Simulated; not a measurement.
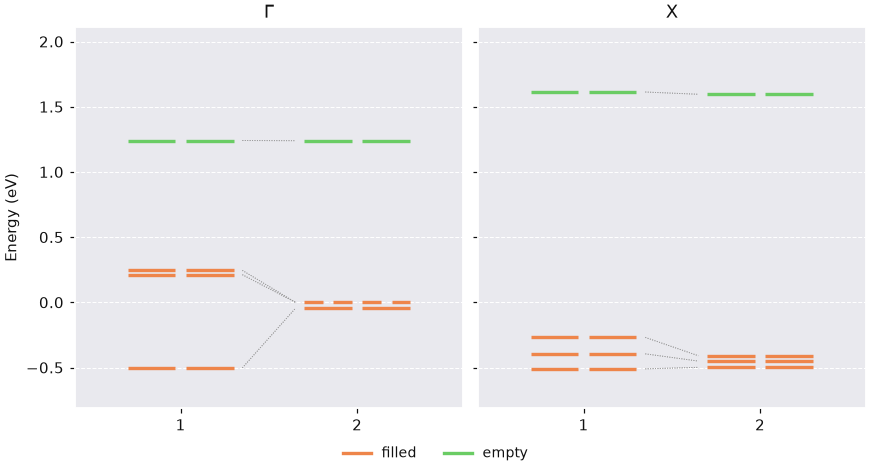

Levels at Γ and X, each bar one state with spin counted. Zero is the valence top without spin-orbit coupling, and the two sets are aligned on the mean of the six top valence states at Γ. In reduced coordinates of the cell that was run, X is (0, 0, 0.5).

System: Ag2HgI4, space group I-4 (No. 82), 7 atoms in the primitive cell, relaxed with r2SCAN; a = 6.427 Å, c = 12.948 Å (tetragonal axes). Run without spin-orbit coupling: PBE, built-in PAW set, 6×6×6 k mesh, 420 eV cutoff, Fermi-Dirac smearing of 0.02 eV. Run with it: PBE, built-in PAW set, 6×6×6 k mesh, 420 eV cutoff, Fermi-Dirac smearing of 0.02 eV. Neither carries moments.

### Which column includes spin-orbit coupling?

Column 1: it splits levels that are degenerate in column 2.

### How does spin-orbit coupling change the valence top at Γ?

Without it a twofold level lies 0.047 eV above a single one. The coupling mixes them into three pairs, the lower two 0.033 and 0.747 eV under the top one.

### What happens to the direct gaps?

The vertical gap goes from 1.24 to 1.00 eV at Γ and from 2.00 to 1.88 eV at X.

### And the smallest gap over all k points computed?

It narrows from 1.24 eV (valence top at Γ, conduction bottom at Γ) to 1.00 eV.

LDA, GGA and most meta-GGA functionals understate gaps.

Time and hardware: of two timed runs behind this (inputs of 7 atoms), the shorter needed 12 s of wall time and the longer 54 s, on 2 threads of AMD EPYC 7R13 (Zen 3), plus one NVIDIA H100 GPU for one of the runs. For example: PBE band structure, 54 s on 2 threads. The hosts were shared, and the program was a development build.
